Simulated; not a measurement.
System: CdTe.

```cif
data_structure
_symmetry_space_group_name_H-M 'P 1'
_symmetry_Int_Tables_number 1
_cell_length_a 4.5844
_cell_length_b 4.5844
_cell_length_c 7.5192
_cell_angle_alpha 90.000
_cell_angle_beta 90.000
_cell_angle_gamma 120.000
_cell_volume 136.86
loop_
_atom_site_label
_atom_site_type_symbol
_atom_site_fract_x
_atom_site_fract_y
_atom_site_fract_z
_atom_site_occupancy
Cd1 Cd 0.33333 0.66667 0.00029 1
Cd2 Cd 0.66667 0.33333 0.50029 1
Te1 Te 0.33333 0.66667 0.37471 1
Te2 Te 0.66667 0.33333 0.87471 1
```

Space group P6₃mc; a structure from a database of computed crystals, not necessarily the ambient phase.

Method: DFT PBEsol, scalar-relativistic, plane waves, PAW.

Predict the valence pseudo-density and electron localisation function between the atoms.

Answer. Cd–Te (2.81 Å): ρ at the midpoint is about 0.35 e/Å³; the ELF is about 0.50 at the midpoint.

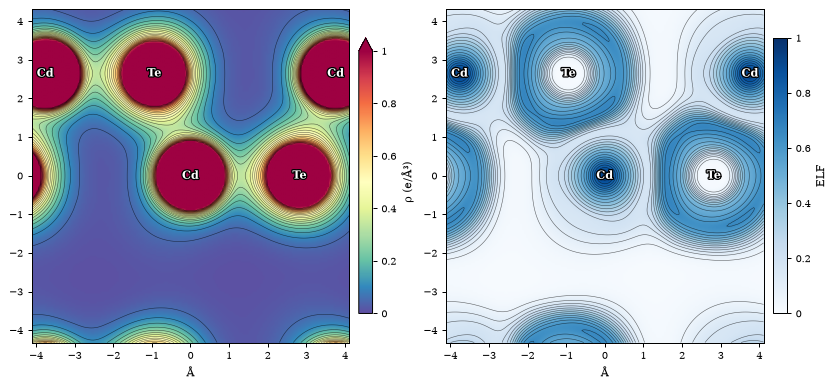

Computed valence pseudo-density and electron localisation function on the (110) plane of the conventional cell, in this order. 

In a PAW calculation such maps are meaningful between the atoms, not at the nuclei.

A run of the PBEsol cell relaxation behind this (4 atoms in its input) took 16 s (wall time) on 4 threads of AMD EPYC 9R45 (Zen 5), with a peak memory of 0.76 GiB. Command: `dft run input.yaml --threads 4 --pin off --max-ram 11264MiB --backend cpu --events-out ev --progress --plain --runs-dir out`. The host was shared, and the program was a development build.
